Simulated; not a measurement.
Ni

```
Ni
1.0
     2.86739    0.00000    0.00000
     0.00000    3.64141    0.00000
     0.00000    0.00000    4.04601
Ni
4
Direct
  0.00000 0.00000 0.00000
  0.50000 0.50000 0.00000
  0.50000 0.00000 0.50000
  0.00000 0.50000 0.50000
```

Space group Fmmm; changed on purpose from its base cell (strain +e along x and -e along y -0.1100, strain +e along z and -e/2 along x and y +0.1500); computed pressure about 10 GPa in this cell; the SCF solution may not be the lowest one; PAW files of the earlier set (soft_1); spin-polarised.

Theory: DFT PBE, scalar-relativistic, plane waves, PAW.

In a PAW calculation such maps are meaningful between the atoms, not at the nuclei.

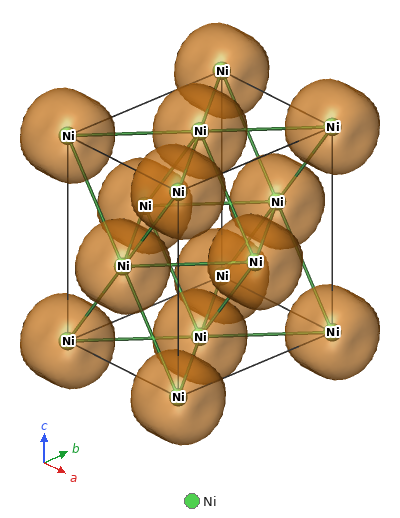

Figure 1. Isosurfaces of the spin density (up minus down) at +0.03 (orange) and −0.03 e/Å³ (purple), seen at an oblique angle. Sticks mark near contacts.

**Describe the spin distribution.**

The largest spin moments sit on Ni: +0.5 μB (×4) in one cell of 4 atoms: parallel main moments, as the calculation's own cell holds one site of this kind. The cell of the calculation (1 atoms) carries 0.5 μB of net spin moment. Only one sign reaches the isovalue.

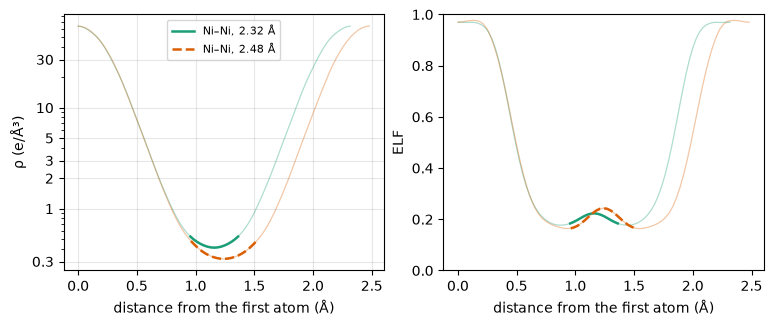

Figure 2. Valence pseudo-density and electron localisation function along straight lines between neighbouring atoms. Thin, pale parts lie inside the atomic spheres.

**What can be read from the curves?**

Ni–Ni (2.32 Å): ρ is about 0.41 e/Å³ halfway; the ELF is about 0.20 at the midpoint: no shared electron pair shows on this line.
Ni–Ni (2.48 Å): the density is about 0.32 e/Å³ at the midpoint; the ELF is about 0.25 at the midpoint (no shared electron pair shows on this line).

Cost: the PBE single point behind this needed 2.1 min (wall time) on one thread of Arm Neoverse N1, with a peak memory of 0.77 GiB. Launch command: `dft run input.yaml --threads 1 --pin off --max-ram 2048MiB --backend cpu --events-out ev --progress --plain --runs-dir out`. The host was shared, so the time is rough. The program was a development build.
